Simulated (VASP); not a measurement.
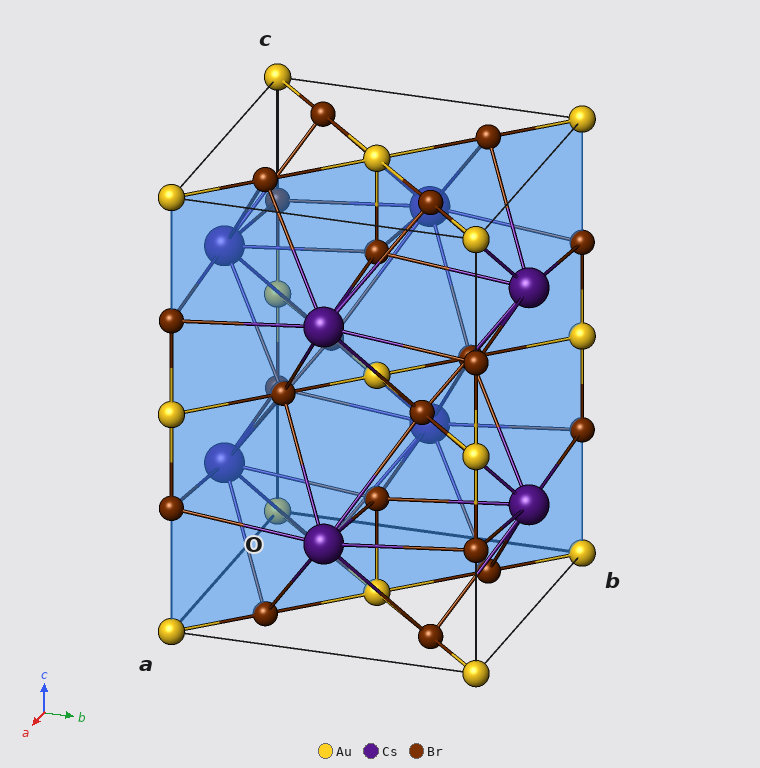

Crystal: CsAuBr₃, coordinates from a relaxation with VASP, VASP Kohn-Sham DFT of a periodic cell, BLYP with D4, VASP PAW PBE potentials, recommended. Every member of one family of equally spaced planes, hx + ky + lz = a whole number, that cuts the unit cell is shaded (one member passes through the origin O, touching the cell only at an edge or corner). Geometry calculated from the standardised cell; symmetry tolerance 0.002 Å.

a = 7.878 Å, b = 7.878 Å, c = 11.544 Å, α = 90.00°, β = 90.00°, γ = 90.00°.

> Which (hkl) family is drawn?

(1 1 0); the opposite sign names the same planes. The member next to the origin meets the axes a at 1, b at 1, c never.

> What is the spacing?

d = 5.571 Å.

> Which atoms of the cell lie in these planes (within 0.03 Å)?

all 4 Au, 8 of the 12 Br.

The BLYP+D4 cell relaxation behind this (10 atoms in its input) took 35 min of wall time on one MPI rank of Intel Xeon 6975P-C (Granite Rapids). Launch command: `mpirun -np 1 vasp_std > vasp.out`. The host was shared with other jobs.
